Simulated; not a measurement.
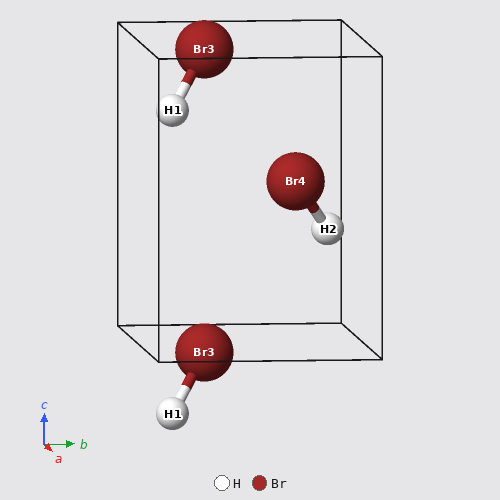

The system is HBr (Cmc2_1, No. 36; 4 atoms in the cell); the picture shows the reference structure. 
- The cell is strained homogeneously, by one strain along x and y and another along z, with fractional coordinates fixed (x along [1 0 0], z along [0 0 −1] of the conventional cell).
- First axis: strain along x and y. Second axis: strain along z.
- The scan uses a 5 × 5 grid. At 6 points there is no value.
- Points are written as (first, second).
- All energies are given in meV/atom relative to the lowest grid point.
- The reference cell is the one listed in the database, not relaxed at this level.
- Level of theory: DFT PBEsol, scalar-relativistic, plane waves, PAW. Settings: cutoff 420 eV, k-mesh 6×6×4 in the order of the run's cell vectors, gaussian smearing 0.05 eV, no spin polarisation.

Its coordinates:

```xyz
4
Lattice="3.0600 -2.7200 0.0000 3.0600 2.7200 0.0000 0.0000 0.0000 5.6140" Properties=species:S:1:pos:R:3 pbc="T T T"
H     3.0600   -2.3120    4.6091
H     3.0600    2.3120    1.8021
Br    3.0600   -1.3600    0.0000
Br    3.0600    1.3600    2.8070
```

Range: strain along x and y from −5.0 to 5.0 %; strain along z from −5.0 to 5.0 %.

**Predict the map.**

The lowest grid point is at (2.5 %, 5.0 %). It lies on the edge of the grid, but the force there points inwards, so the minimum lies inside the range. The highest grid point, (−5.0 %, −5.0 %), lies 132 meV/atom above the lowest. The gap on the k-mesh is 4.4 eV at the lowest point and runs from 4.4 to 4.9 eV over the map.

```
strain along z ↓, strain along x and y →  −5.0  −2.5  0.0  2.5  5.0
                                     5.0    23    10    2    0    2
                                     2.5    39     –    9    –    –
                                     0.0    62    38   21    9    3
                                    −2.5    93     –   39    –    –
                                    −5.0   132    93   63   40   23
```

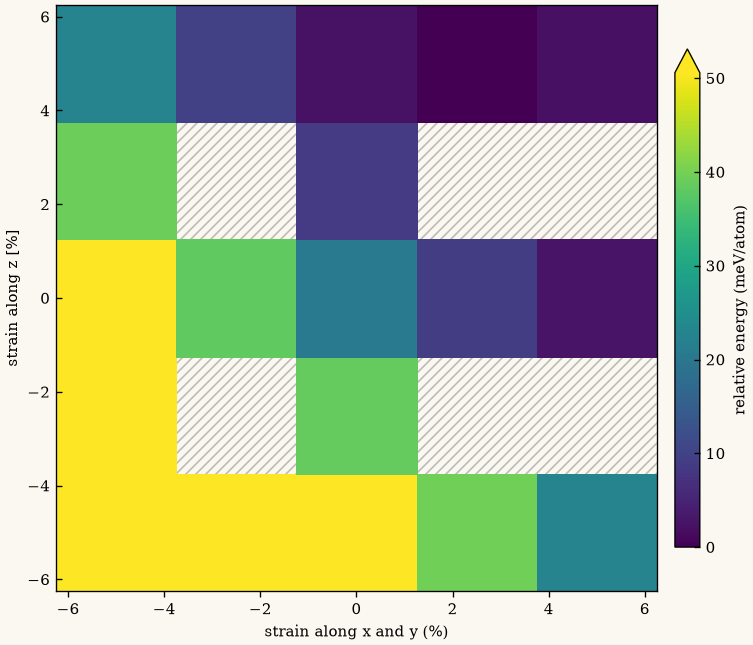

The picture shows one coloured cell a grid point, one colour for all values above the top of the scale, hatched blanks where no value was computed.
